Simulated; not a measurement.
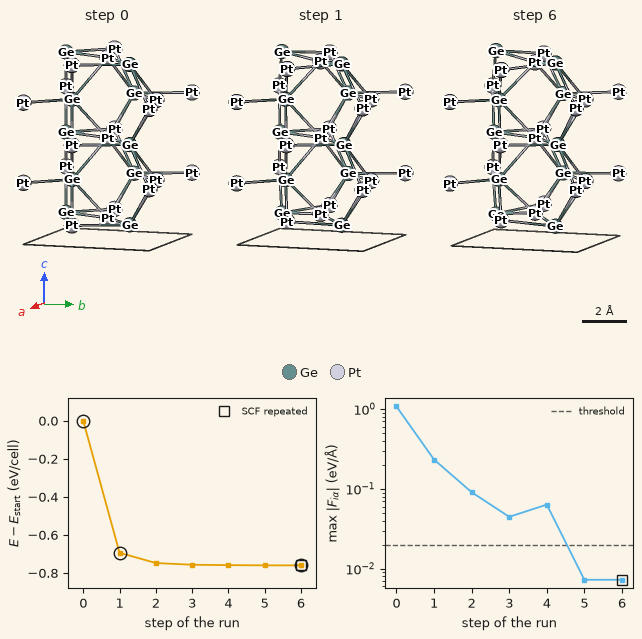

Frames of a relaxation of a slab of composition GePt (cut from the Pnma phase), marked on the history of the run. Style: ball-and-stick. Shown: the cell of the calculation, outlined in the plane, without the vacuum (origin shifted), slightly off an axis.

The slab is the (0 1 0) face of GePt.

Theory: DFT PBE, scalar-relativistic, plane waves, PAW.

Input file:
```yaml
crystal:
  lattice:
    - [5.8271351399, 0.0, 0.0]
    - [0.0, 6.1905450806, 0.0]
    - [0.0, 0.0, 22.4890375214]
  atoms:
    - { symbol: Ge, position: [0.813230162, 0.4125087131, 0.3334958196] }
    - { symbol: Ge, position: [0.313230162, 0.0874912869, 0.3334958196] }
    - { symbol: Pt, position: [0.0017840212, 0.8069861665, 0.3334958196] }
    - { symbol: Pt, position: [0.5017840212, 0.6930138335, 0.3334958196] }
    - { symbol: Ge, position: [0.186769838, 0.5874912869, 0.4167479098] }
    - { symbol: Ge, position: [0.686769838, 0.9125087131, 0.4167479098] }
    - { symbol: Pt, position: [0.9982159788, 0.1930138335, 0.4167479098] }
    - { symbol: Pt, position: [0.4982159788, 0.3069861665, 0.4167479098] }
    - { symbol: Ge, position: [0.813230162, 0.4125087131, 0.5] }
    - { symbol: Ge, position: [0.313230162, 0.0874912869, 0.5] }
    - { symbol: Pt, position: [0.0017840212, 0.8069861665, 0.5] }
    - { symbol: Pt, position: [0.5017840212, 0.6930138335, 0.5] }
    - { symbol: Ge, position: [0.186769838, 0.5874912869, 0.5832520902] }
    - { symbol: Ge, position: [0.686769838, 0.9125087131, 0.5832520902] }
    - { symbol: Pt, position: [0.9982159788, 0.1930138335, 0.5832520902] }
    - { symbol: Pt, position: [0.4982159788, 0.3069861665, 0.5832520902] }
    - { symbol: Ge, position: [0.813230162, 0.4125087131, 0.6665041804] }
    - { symbol: Ge, position: [0.313230162, 0.0874912869, 0.6665041804] }
    - { symbol: Pt, position: [0.0017840212, 0.8069861665, 0.6665041804] }
    - { symbol: Pt, position: [0.5017840212, 0.6930138335, 0.6665041804] }
basis:
  ecutwfc: 420
kpoints:
  mp_grid: { grid: [6, 6, 1] }
hamiltonian:
  xc: pbe
scf:
  occupations: { method: gaussian, width: 0.1 }
output:
  forces: true
  eigenvalues: true
  write_density: true
  write_potential: true
  elf: true
  volumetric_format: npy
relax:
  adjacent_minimum: "off"
  f_tol: 0.02
  max_steps: 60
efield:
  axis: 3
  dipole_correction: true
  ramp_width: 0.04
```

Launched with:
```bash
dft run input.yaml --threads 8 --pin off --max-ram 15360MiB --backend cpu --events-out ev --progress --plain --runs-dir out
```

> What happens along the run?

After 5 accepted moves (6 points after the start) the energy has fallen by 0.759 eV per cell of the calculation. Largest force component: 1.1 eV/Å at the start, 0.0073 eV/Å at the end. 1 step only repeated the SCF at the same geometry. The largest moves relative to the structure's centre, 0.25 Å, are those of Pt3, Pt4, Pt19 and Pt20. Pt19 goes at 17° to the normal (−c side). Largest moves by element: Pt 0.25 Å, Ge 0.13 Å. The cell stays as it was. Some distances before and after: Ge13–Pt20 2.702 → 2.514 Å, Ge17–Pt19 2.678 → 2.533 Å, Ge13–Pt19 2.552 → 2.443 Å, Ge13–Pt15 2.678 → 2.584 Å. Bond angles that change, for instance: Ge5–Pt4–Ge6 84.7° → 93.0°, Ge2–Pt4–Ge5 86.7° → 93.7°, Pt15–Ge17–Pt20 132.3° → 125.5°. Cost: 4.6 min on 8 threads of Arm Neoverse V2 (shared host), peak memory 6 GiB. From step 0 to 1: Pt atoms move most (0.19 Å), energy −0.693 eV per cell of the calculation. From step 1 to 6: Pt atoms move most (0.07 Å), energy −66.4 meV per cell of the calculation.

```json
{"step": "0", "E − E(0), meV/atom": "0.00", "largest force component, eV/Å": "1.0781", "note": ""}
{"step": "1", "E − E(0), meV/atom": "-34.65", "largest force component, eV/Å": "0.2329", "note": ""}
{"step": "2", "E − E(0), meV/atom": "-37.36", "largest force component, eV/Å": "0.0908", "note": ""}
{"step": "3", "E − E(0), meV/atom": "-37.81", "largest force component, eV/Å": "0.0446", "note": ""}
{"step": "4", "E − E(0), meV/atom": "-37.91", "largest force component, eV/Å": "0.0634", "note": ""}
{"step": "5", "E − E(0), meV/atom": "-37.97", "largest force component, eV/Å": "0.0073", "note": ""}
{"step": "6", "E − E(0), meV/atom": "-37.97", "largest force component, eV/Å": "0.0073", "note": "same geometry, SCF repeated"}
```
